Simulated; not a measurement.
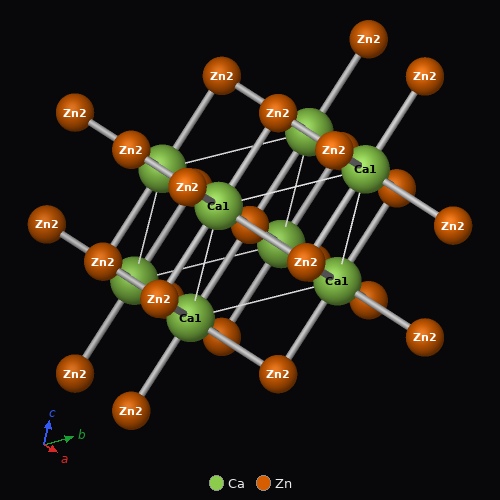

The system is CaZn (Fm-3m, No. 225; 2 atoms in the cell); the picture shows the reference structure. The energy is mapped over two homogeneous strains (x, y and z along the cube axes). The first coordinate is: engineering shear strain xz; the second: normal strain along z. Nothing is relaxed (symmetry fixes all fractional coordinates). Grid: 7 × 7 points; 28 points were computed and 21 follow by symmetry. Points are written as (first, second). All energies are given in meV/atom relative to the lowest grid point. Computed with an electronic-structure code, DFT PBE, scalar-relativistic, plane waves, PAW. Settings: cutoff 520 eV, k-mesh 12×12×12, gaussian smearing 0.15 eV, no spin polarisation.

Its coordinates:

```yaml
crystal:
  lattice:
    - [0.00000, 3.08018, 3.08018]
    - [3.08018, 0.00000, 3.08018]
    - [3.08018, 3.08018, 0.00000]
  atoms:
    - { symbol: Ca, position: [0.00000, 0.00000, 0.00000] }
    - { symbol: Zn, position: [0.50000, 0.50000, 0.50000] }
```

Range: engineering shear strain xz from −22.0 to 22.0 %; normal strain along z from −4.00 to 4.00 %.

Q: What landscape does the calculation give?

A: The lowest grid point is at (0.0 %, 0.00 %). It is the only kind of minimum in the scanned range. The highest grid point, (−22.0 %, −4.00 %), lies 17.9 meV/atom above the lowest. Round the minimum the two coordinates are nearly uncoupled.

| normal strain along z ↓, engineering shear strain xz → | −22.0 | −14.7 | −7.3 | 0.0 | 7.3 | 14.7 | 22.0 |
| --- | --- | --- | --- | --- | --- | --- | --- |
| 4.00 | 11.6 | 10.0 | 9.9 | 10.0 | 9.9 | 10.0 | 11.6 |
| 2.67 | 6.9 | 5.0 | 4.6 | 4.6 | 4.6 | 5.0 | 6.9 |
| 1.33 | 4.1 | 1.9 | 1.2 | 1.2 | 1.2 | 1.9 | 4.1 |
| 0.00 | 3.5 | 1.0 | 0.1 | 0.0 | 0.1 | 1.0 | 3.5 |
| −1.33 | 5.4 | 2.5 | 1.5 | 1.3 | 1.5 | 2.5 | 5.4 |
| −2.67 | 10.1 | 7.0 | 5.8 | 5.5 | 5.8 | 7.0 | 10.1 |
| −4.00 | 17.9 | 14.6 | 13.3 | 12.9 | 13.3 | 14.6 | 17.9 |

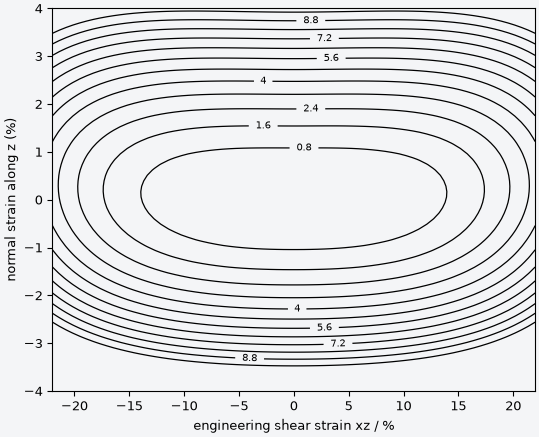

Drawn: contour lines labelled in meV/atom (none above 9.6). Between grid points the surface is interpolated.

Each point was launched as `dft run input.yaml --threads 1 --pin off --max-ram 2048MiB --backend cpu --events-out ev --progress --plain --runs-dir out`. The whole map (28 points run) took 9.2 min on 1 thread of Arm Neoverse V2, on a shared host.
